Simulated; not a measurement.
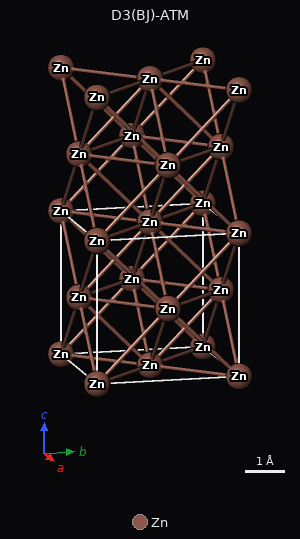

A crystal of Zn (set up in Fm-3m), relaxed (cell and atoms) with several dispersion corrections. The picture shows the result with D3(BJ)-ATM. The picture is a ball-and-stick view of the conventional cell (4 times the calculation's cell), repeated 1 × 1 × 2 with one cell outlined, seen slightly off an axis. Lengths and directions refer to the drawn axes.

Computed with an electronic-structure code: PBEsol, built-in PAW. Settings: plane-wave cutoff 420 eV; k-point mesh 12 × 12 × 12; occupations fermi-dirac; smearing width 0.05 eV; no spin polarisation; cell and atoms relaxed; force threshold 0.01 eV/Å.

```json
{"dispersion correction": "D3(BJ)-ATM", "volume (Å³/atom)": "13.565", "a (Å)": "3.786"}
{"dispersion correction": "none", "volume (Å³/atom)": "14.099", "a (Å)": "3.835"}
{"dispersion correction": "D3(BJ)", "volume (Å³/atom)": "13.411", "a (Å)": "3.771"}
{"dispersion correction": "D4", "volume (Å³/atom)": "?", "a (Å)": "?"}
```

Q: One row is withheld. What does the calculation give there?

A: With D4 the volume falls between D3(BJ)-ATM (13.565) and none (14.099). The calculation gives 13.769 Å³/atom (a = 3.805 Å). In order of volume: D3(BJ) < D3(BJ)-ATM < D4 < none; the spread is 5.1 %.

Time and hardware: 4 timed runs behind this needed 2.9 to 3.9 s of wall time each, on 2 threads of AMD EPYC 7R43 (Zen 3). Of these: PBEsol+D4 cell relaxation, 2.9 s; PBEsol cell relaxation, 3 s; PBEsol+D3(BJ) cell relaxation, 3.8 s. Each time covers all that its run computed. The hosts were shared, and the program was a development build.
